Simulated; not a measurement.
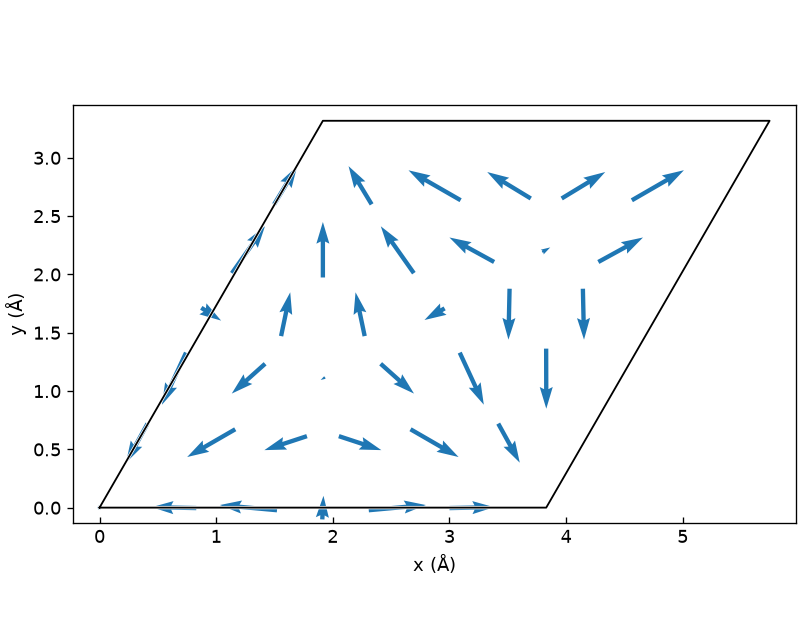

GaP (R-3m, No. 166; 12 atoms in the cell). Gamma surface: rigid slide across a plane, one fault a cell; the plane is (0 0 1) of the conventional cell, and the faces at the cut hold P and P. Places are given modulo a cell vector. The map is drawn in real space over the plane of the slide. Nothing is relaxed (rigid halves, spacing across the cut fixed). The scan uses a 6 × 6 grid; 10 points were computed and 26 follow by symmetry. The band gap closes in part of the range. These are results of an electronic-structure code, DFT PBEsol, scalar-relativistic, plane waves, PAW, not measurements. Settings: cutoff 420 eV, k-mesh 8×8×2 in the order of the run's cell vectors, gaussian smearing 0.05 eV, no spin polarisation.

Drawn: arrows along the force (downhill), their lengths compressed, the outline of one cell of the plane.

The arrows alone are given. Where is the energy lowest?

The arrows converge at (0/6, 0/6) of the cell vectors (read from the interpolated surface).

The energy map of the same scan:

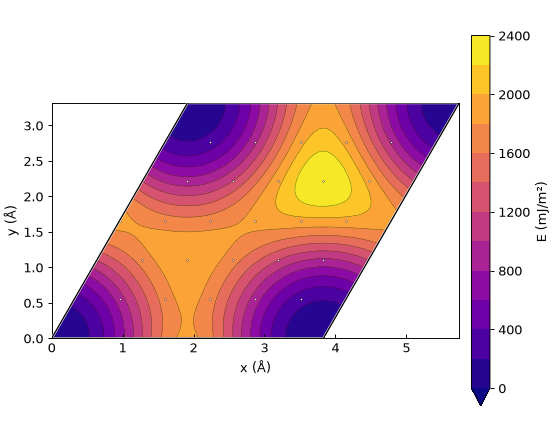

Energies are in mJ/m², from the lowest grid point; between grid points the surface is interpolated.

PAW datasets: the set soft_1.

The run behind this (12 atoms in its input) took 10 min on 2 threads of Arm Neoverse N1. The command was `dft run input.yaml --threads 2 --pin off --max-ram 4096MiB --backend cpu --events-out ev --progress --plain --runs-dir out`. The host was shared, and the program was a development build.
